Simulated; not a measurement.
CO$_{2}$

The calculation's input:

```
crystal:
  lattice:
    - [5.5685308503, 0.0, 0.0]
    - [0.0, 5.5685308503, 0.0]
    - [0.0, 0.0, 5.5685308503]
  atoms:
    - { symbol: C, position: [0.0, 0.0, 0.0] }
    - { symbol: C, position: [0.5, 0.0, 0.5] }
    - { symbol: C, position: [0.5, 0.5, 0.0] }
    - { symbol: C, position: [0.0, 0.5, 0.5] }
    - { symbol: O, position: [0.1202897924, 0.1202897924, 0.1202897924] }
    - { symbol: O, position: [0.3797102076, 0.8797102076, 0.6202897924] }
    - { symbol: O, position: [0.6202897924, 0.3797102076, 0.8797102076] }
    - { symbol: O, position: [0.8797102076, 0.6202897924, 0.3797102076] }
    - { symbol: O, position: [0.8797102076, 0.8797102076, 0.8797102076] }
    - { symbol: O, position: [0.6202897924, 0.1202897924, 0.3797102076] }
    - { symbol: O, position: [0.3797102076, 0.6202897924, 0.1202897924] }
    - { symbol: O, position: [0.1202897924, 0.3797102076, 0.6202897924] }
basis:
  ecutwfc: 500
kpoints:
  mp_grid: { grid: [4, 4, 4] }
hamiltonian:
  xc: r2scan
scf:
  occupations: { method: gaussian, width: 0.02 }
output:
  forces: true
  stress: true
  eigenvalues: true
  write_density: true
  write_potential: true
  elf: true
  volumetric_format: npy
relax:
  adjacent_minimum: "off"
  f_tol: 0.01
  max_steps: 80
  cell: { stress_tol: 0.05 }
```

Command:

```sh
dft run input.yaml --threads 1 --pin off --max-ram 2560MiB --backend cpu --events-out ev --progress --plain --runs-dir out
```

Below, planes, directions and counts refer to the conventional cell (a = 5.57 Å, b = 5.57 Å, c = 5.57 Å, α = 90.00°, β = 90.00°, γ = 90.00°).

The fields are those of the relaxed geometry.

Space group Pa-3; a cell that goes back to a database of computed crystals (as listed there, or changed since), not necessarily the ambient phase; started from the database_205 prototype, which need not be the ambient phase.

These are results of DFT r2SCAN, scalar-relativistic, plane waves, PAW, not measurements.

Question: Predict the valence pseudo-density and electron localisation function between the atoms.

Answer: C–O (1.16 Å): ρ is about 3.7 e/Å³ halfway; the ELF peaks at about 0.80 between the atoms (inside overlapping PAW spheres, so only a guide): a short, multiple covalent bond.

Question: Does the calculation make it a metal, or give it a gap?

Answer: It is gapped, with a Kohn–Sham gap of 7.5 eV on the k-point mesh (the band edges may lie off the mesh, which would make the gap smaller).

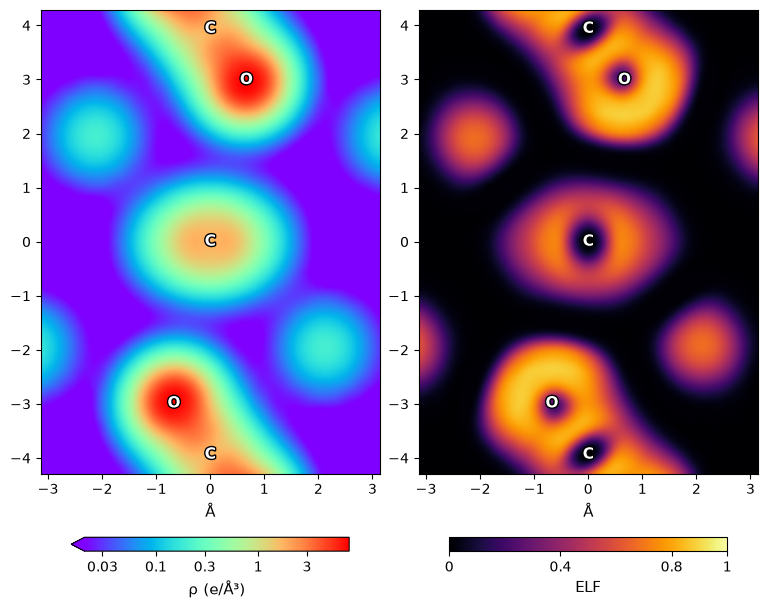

Computed valence pseudo-density and electron localisation function on the (011) plane of the conventional cell, in this order. Atoms just off the plane (O, 0.9 Å away) can leave unmarked features too.

In a PAW calculation such maps are meaningful between the atoms, not at the nuclei.

The r2SCAN cell relaxation behind this (12 atoms in its input) needed 21 s of wall time on one thread of Intel Xeon Platinum 8488C (Sapphire Rapids), with a peak memory of 0.85 GiB. The host was shared with other jobs. The program was a development build.
